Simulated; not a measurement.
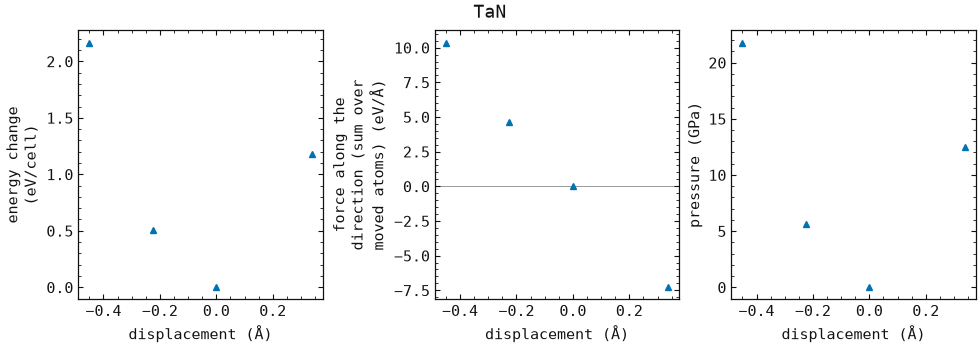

Caption: Energy change, force along the direction (sum over moved atoms) and pressure against displacement for TaN, space group P6/mmm (No. 191).

The energy rises on both sides of the starting structure, which is therefore the lowest of these points. The energy change is 2.17 eV/cell at displacement −0.4500 Å and 1.18 eV/cell at 0.3375 Å; the lowest computed point is at displacement 0.0000 Å (0.00 eV/cell). The force along the direction (sum over moved atoms) falls from 10.4 eV/Å at displacement −0.4500 Å to −7.3 eV/Å at 0.3375 Å, and changes sign near 0.00 Å. The pressure goes from 21.8 GPa at displacement −0.4500 Å to 12.4 GPa at 0.3375 Å, not monotonically, with a low of 0.0 GPa at 0.0000 Å.

Calculation: one atom of a crystal moved along a line, all else fixed, by plane-wave density functional theory with PAW datasets, free energies less that of the undisturbed cell, pressure positive in compression; scalar-relativistic. Level: r2SCAN, no spin polarisation.

- wave cutoff: 500 eV
- k mesh: 12×12×16
- occupations: Gaussian
- smearing width: 0.15 eV
- k shift: (0, 0, 0) (mesh steps)
- start: relaxed
- moved atom: 2
- direction: (0, 0, −1) (Cartesian unit vector)

Starting cell:
```xyz
6
Lattice="5.2393 0.0000 0.0000 -2.6196 4.5374 0.0000 0.0000 0.0000 2.9048" Properties=species:S:1:pos:R:3 pbc="T T T"
Ta    0.0000    0.0000    0.0000
Ta    0.0000    3.0249    1.4524
Ta    2.6196    1.5125    1.4524
N     2.6196    0.0000    0.0000
N     1.3098    2.2687    0.0000
N    -1.3098    2.2687    0.0000
```

Cost: 4 of the runs behind this (r2SCAN single point; inputs of 6 atoms) took 46 s to 1.9 min of wall time each, on one thread of Arm Neoverse V2. Launch command: `dft run input.yaml --threads 1 --pin off --max-ram 2560MiB --backend cpu --events-out ev --progress --plain --runs-dir out`. The hosts were shared, so the times are rough. The program was a development build.
